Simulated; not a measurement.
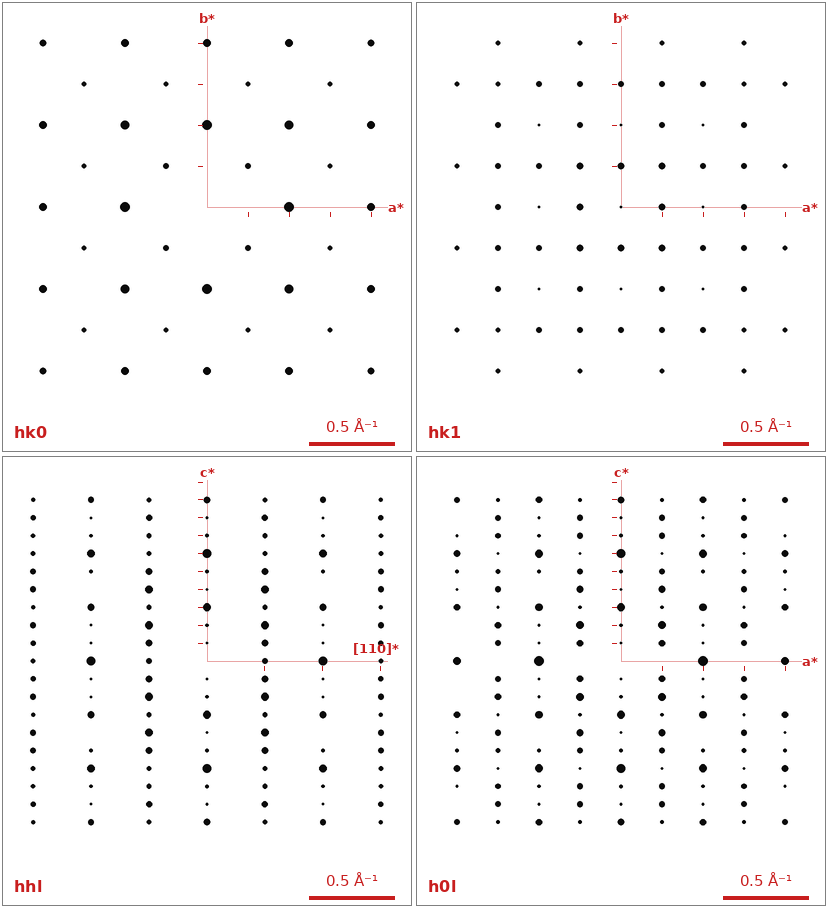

Simulated precession-type sections (X-rays; kinematic intensities, B = 0.5 Å²). The ticks mark integer indices of the conventional cell.

The compound is BaZnPF. Structure: the end point of a relaxation with DFT, PAW plane waves, r2scan.

### Read the reciprocal cell and give the direct cell.

a* = 0.241, b* = 0.241, c* = 0.105 Å⁻¹; the cell is tetragonal with a = 4.14 Å, c = 9.49 Å.

### Which reflection conditions do the layers show?

Reflections are present only under these conditions. hkl: no condition; hk0: h + k = 2n; h0l: no condition; hhl: no condition; h00: h = 2n; 00l: no condition. The lattice is primitive (P). A few very weak reflections are below the display threshold.

### Which space groups fit?

The intensities have Laue symmetry 4/mmm (the hk0 layer shows 4mm, hk1 shows 4mm). With these conditions only P4/nmm (No. 129) fits.

The run behind this (8 atoms in its input) took 1.9 min (wall time) on 2 threads (processor not recorded). The command was `dft run input.yaml --threads 2 --pin off --max-ram 3584MiB --backend cpu --events-out ev --progress --plain --runs-dir out`. The program was a development build.
